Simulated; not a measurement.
## Single-point calculation, with input and output: Ta (charge +6)

Ta (Im-3m, 1 atom in the cell, total charge +6), computed with DFT, PBE, plane waves, PAW, no spin polarisation.

The structure derives from an entry of the Crystallography Open Database. Some settings of this run were made unusual or wrong on purpose. Figures and captions count atoms from 1; the log counts them from 0 in places.

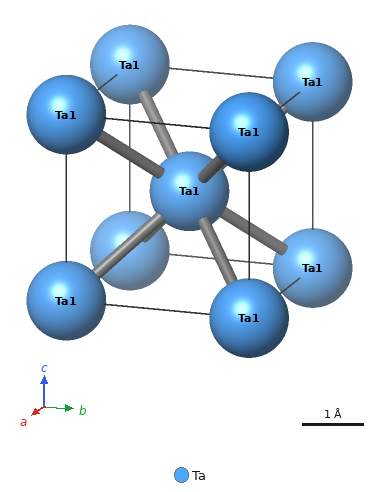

The structure (ball-and-stick view of the cell 2 times as large as that of the calculation, set on its symmetry axes, seen slightly off an axis; atoms are numbered from 1 in the order of the input). Near neighbours in the crystal (not all of them lie inside the picture): Ta has 8 Ta at 2.79 Å.

**What the run reported**

- outcome: converged
- space group (tolerance 0.01 Å): Im-3m (229)
- electrons treated: 7
- free energy: −10016.1664 eV
- Fermi energy: −16.550 eV
- gap on the k-point mesh: none (metallic)
- pressure: 415.75 GPa
- largest force (length of the vector): under 0.001 eV/Å
- hardware: 1 thread of Intel Xeon (Granite Rapids), 64 GiB of memory available, shared host
- wall time: 1.3 s
- peak memory: 0.33 GiB

The input was spoiled on purpose: a charge that the system can't hold (`total_charge`). So large a charge makes the cell unphysical, and its energy depends on the uniform background. The program still converged; that alone doesn't make its numbers results for the intended system.

**Input file**
```yaml
crystal:
  lattice:
    - [-1.6080400491, 1.6080400491, 1.6080400491]
    - [1.6080400491, -1.6080400491, 1.6080400491]
    - [1.6080400491, 1.6080400491, -1.6080400491]
  atoms:
    - { symbol: Ta, position: [0.0, 0.0, 0.0] }
basis:
  ecutwfc: 420
kpoints:
  mp_grid: { grid: [18, 18, 18] }
hamiltonian:
  xc: pbe
scf:
  occupations: { method: gaussian, width: 0.1 }
  max_iter: 80
output:
  forces: true
  eigenvalues: true
  stress: true
total_charge: 6
```

Run as:
```bash
dft run input.yaml --threads 1 --pin off --max-ram 2560MiB --backend cpu --events-out ev --progress --plain --runs-dir out
```

**Output**
```
Engine: dft, x86_64-unknown-linux-gnu
Pseudopotentials: kind: paw
Pseudopotential: Ta, paw, valence charge 13, recommended cutoff 420 eV (normal), Ta.paw
Functional definition: PBE
  parameter kappa = 0.804
  parameter beta = 0.06672455060314922
  exchange = pbe_x(kappa = kappa, mu = beta*pi^2/3)
  correlation = pbe_c(beta = beta)
Crystal: 1 atoms, lattice volume = 16.632 Å³
Basis set: ecut = 420 eV, 321 PW (Γ), exchange–correlation on 40×40×40 points (8 copies of the dense FFT grid, shifted against one another)
Bands: 8, of which v1, the nominal top of the filled ones, is band 4 counted from 1 (3 counted from 0)
Symmetry: 48 space group operations
Space group: Im-3m (ITA 229), of the structure as read, at distance tolerance 2.6e-5 Å
k-points: 195 of 5832
Non-local potential: Ta, projectors of the file, l = 0: 3, l = 1: 2, l = 2: 2, l = 3: 1
PAW form: soft (Blöchl's): semilocal exchange-correlation on the pseudo side does not see the compensation charge
PAW one-centre angular grid: Ta, 590 points (default); XC on 64 Gauss nodes
Initial density: superposition of atomic densities (neutral atoms scaled as one to the charged cell's electrons: chi_scale 0, normalization atom), corrected by the library's trained network
Initial wavefunctions: pseudopotential atomic-orbital guess
Functional: x = pbe(κ = 0.804, μ = 0.2195149727645171), c = pbe(β = 0.06672455060314922)
SCF iter   1: F=—  HF=-10033.433239 eV  |F-HF|=—  |Δ(HF+E_count)|=         —  Δρ=4.43e-1  dr2=2.93e1  ethr=1.77e-3  ⟨swp⟩=5.9  Hψ=12744  notcnv=0
preconditioner: auto → none  [metal: Δε(μ)=0.000 eV  Ē_g=40.439 eV  σ=0.100 eV  W_gap=0.00  n_scr=0 (ndim 8)  ℏωp=20.4 eV  f_vac=0.000  D(μ)=12.31/eV (n_scr^D=428)]
SCF iter   2: F=—  HF=-10018.487689 eV  |F-HF|=—  |Δ(HF+E_count)|=    1.49e1  Δρ=1.67e-1  dr2=4.62e0  ethr=1.77e-3  ⟨swp⟩=4.2  Hψ=6310  notcnv=0
SCF iter   3: F=—  HF=-10016.171156 eV  |F-HF|=—  |Δ(HF+E_count)|=    2.32e0  Δρ=1.85e-2  dr2=1.88e-2  ethr=1.77e-3  ⟨swp⟩=4.3  Hψ=5215  notcnv=0
SCF iter   4: F=—  HF=-10016.166675 eV  |F-HF|=—  |Δ(HF+E_count)|=   4.48e-3  Δρ=1.59e-3  dr2=3.68e-4  ethr=2.69e-4  ⟨swp⟩=2.9  Hψ=3031  notcnv=0
SCF iter   5: F=—  HF=-10016.166415 eV  |F-HF|=—  |Δ(HF+E_count)|=   2.60e-4  Δρ=1.31e-4  dr2=1.45e-6  ethr=5.26e-6  ⟨swp⟩=2.2  Hψ=2191  notcnv=0
SCF iter   6: F=—  HF=-10016.166414 eV  |F-HF|=—  |Δ(HF+E_count)|=   7.45e-7  Δρ=1.49e-5  dr2=8.82e-9  ethr=1.43e-9  ⟨swp⟩=7.8  Hψ=11475  notcnv=0
SCF iter   7: F=-10016.166414 eV  HF=-10016.166414 eV  |F-HF|=9.28e-11  |Δ(HF+E_count)|=   5.48e-9  Δρ=1.46e-6  dr2=9.75e-11  ethr=1.26e-10  ⟨swp⟩=2.0  Hψ=4477  notcnv=0
SCF 1 converged in 7 iterations: F = -10016.166414 eV  dr2 = 9.75e-11
  greatest PAW one-centre occupation: 1.001 electrons in one spin orbital (limit 2), on the Ta atom at site 0 (counted from 0), in its partial waves of l = 0
```

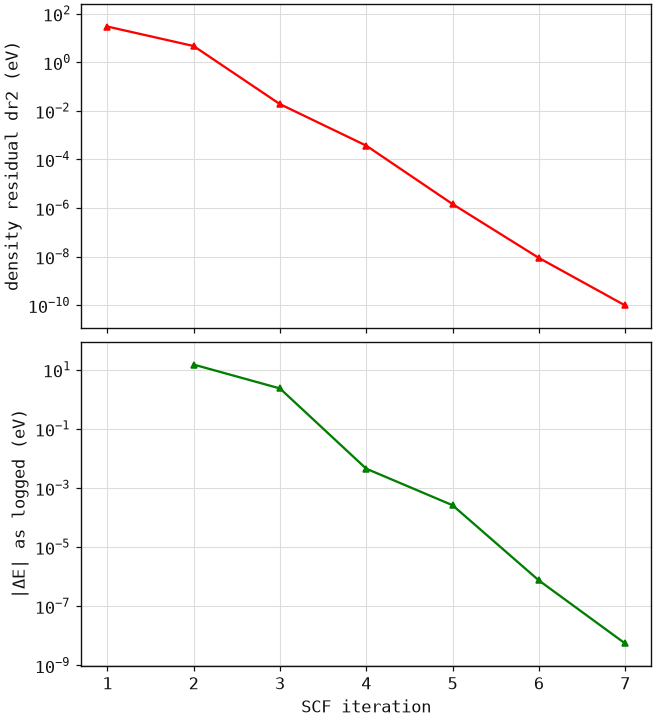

Convergence of the self-consistent field: density residual dr2 and size of the energy change against the SCF iteration. The residual falls at every step.

```
SCF converged after 7 iterations
Free energy (F): -10016.166414 eV
Harris-Foulkes:  -10016.166414 eV  (|F-HF|=9.28e-11)
Internal energy: -10016.123051 eV  (E = F + TS)
E sigma→0 (E₀):  -10016.144732 eV
Entropy (-TS):   -0.043363 eV (-43.363 meV/atom)
Fermi energy:    -16.549854 eV
--- Per-component energies (eV) ---
  E_band       = -187.895936
  E_kinetic    = 232.288273
  E_local      = -479.009164  (includes V_loc(G=0)·N_el)
  E_nonlocal   = -1.454907
  E_hartree    = 135.284626
  E_xc         = -150.935170
  E_vxc        = -118.182042  (∫ρ·V_xc dr)
  E_paw        = -8375.431174  (= ΣΔE_a)
  E_vpaw       = -92.107347  (= ΣTr[D̂ρ^β])
  E_aug_tail   = 0.000124  (compensation charges beyond the density's cutoff)
  E_ewald      = -1376.865658
  E_smearing   = -0.043363  (= −TS)
  E_closure    = -0.000000  (closes the sum)
  E_deformation_potential = 177.735654  (in the stress; not in F)
  Σ components = -10016.166414   (vs F -10016.166414, Δ=0.00e0)
--- Forces (eV/Å), atoms counted from 1 ---
  atom   1  Ta    -0.00000000     0.00000000    -0.00000000
  max |Σ_I F_I| component: 3.08e-32 eV/Å
--- Stress (GPa, compression-positive) ---
      415.746591       0.000000       0.000000
        0.000000     415.746591      -0.000000
        0.000000       0.000000     415.746591
  P = ⅓ Tr σ = 415.7466 GPa (4157.466 kbar)
--- Band table (eV; the first three rows and the last of 195) ---
  k-point 0: bands = ["-51.7963", "-16.4540", "-16.4540", "-16.4540", "17.8970", "21.7362", "21.7362", "21.7362"]
  k-point 1: bands = ["-51.7935", "-16.4819", "-16.4635", "-16.4539", "18.0347", "21.6842", "21.7468", "21.8554"]
  k-point 2: bands = ["-51.7852", "-16.5619", "-16.4907", "-16.4537", "18.4233", "21.5374", "21.7849", "22.2074"]
  k-point 194: bands = ["-51.6257", "-17.1019", "-17.1019", "-17.1019", "19.4014", "19.4014", "26.5119", "26.5119"]
```
